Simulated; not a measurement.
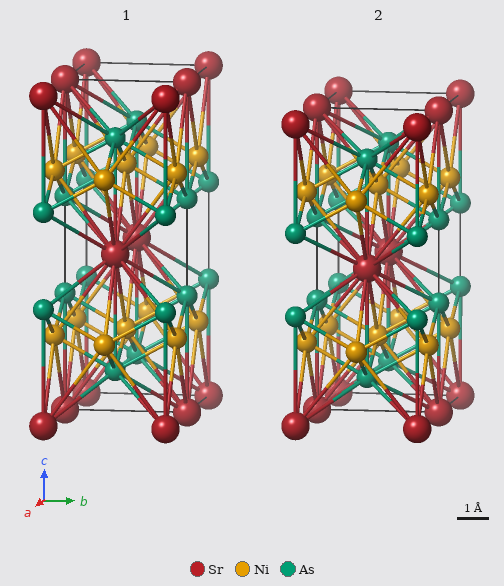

Two geometries of solid SrNi2As2 (set up in I4/mmm): one is the relaxed structure, the other was perturbed away from it. Style: ball-and-stick. Shown: the conventional cell (2 times the calculation's cell), repeated 2 × 1 × 1 with one cell outlined, slightly off an axis. Lengths and directions refer to the drawn axes.

The calculation used DFT PBEsol, scalar-relativistic, plane waves, PAW. Settings: plane-wave cutoff 420 eV; k-point mesh 12 × 12 × 12; occupations gaussian; smearing width 0.1 eV; no spin polarisation.

**Which one is perturbed?**

Structure 1 is the perturbed one. The volume is changed by +10.0 %. The cell's shape and the atoms are relaxed at that volume. Cell: a = b 4.112 → 4.123 Å (+0.3 %), c 10.130 → 11.083 Å (+9.4 %). Volume +10.0 %. The largest moves relative to the cell, 0.10 Å, are those of As atoms. Sr and Ni stay in place. Near-neighbour distances before and after: As–Sr 3.667 → 3.910 Å, Ni–Sr 3.262 → 3.453 Å, As–Sr 3.226 → 3.341 Å, As–Ni 2.348 → 2.355 Å. The space group stays I4/mmm (No. 139). It costs 26.4 meV per atom. Pressure: 0.0 GPa before, −4.5 GPa after.

Limits of the set-up: an element that often carries a moment was run without spin polarisation.

Wall time of the runs with 5 atoms in the input: PBEsol fixed-volume relaxation, 1.7 min; PBEsol cell relaxation, 3 min. They ran on 2 threads of Intel Xeon 6975P-C (Granite Rapids). Each time covers all that its run computed. The hosts were shared, so the times are rough. The program was a development build.
